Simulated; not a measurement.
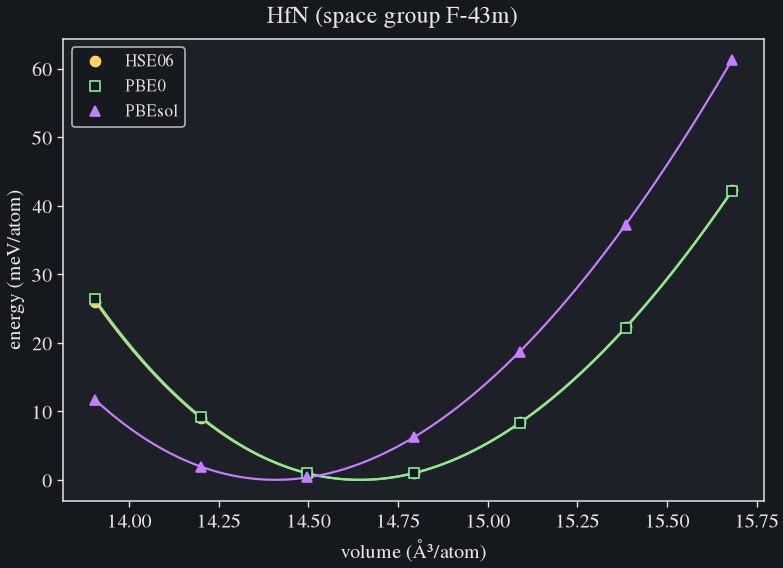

How it was computed, with an electronic-structure code: plane-wave DFT, no spin polarisation; energies at scaled volumes of the given cell, shape and fractions fixed, counted from the fit's minimum, third-order Birch-Murnaghan fit. All runs: no spin polarisation.

```tsv
setting	value
occupations	Fermi–Dirac
smearing width	0.05 eV
potentials	built-in PAW
wave cutoff	420 eV
density cutoff	1680 eV
```

Caption: Energy against volume, with one curve for each functional, for HfN (space group F-43m).

Settings that differ: HSE06: k mesh 6×6×6; PBE0: k mesh 6×6×6; PBEsol: k mesh 9×9×9.

The fitted equilibrium volumes, smallest first, are PBEsol 14.408, HSE06 14.642, PBE0 14.645 Å³/atom. The fitted bulk moduli, smallest first, are PBEsol 201.1, HSE06 206.2, PBE0 206.9 GPa.

Time and hardware: 24 timed runs behind this took 2.1 s to 8.7 min of wall time each (median 17 s), on 1 to 2 threads of various AMD EPYC and Intel Xeon processors, plus one NVIDIA H100 GPU for 7 of the runs. Shared hosts; development build.
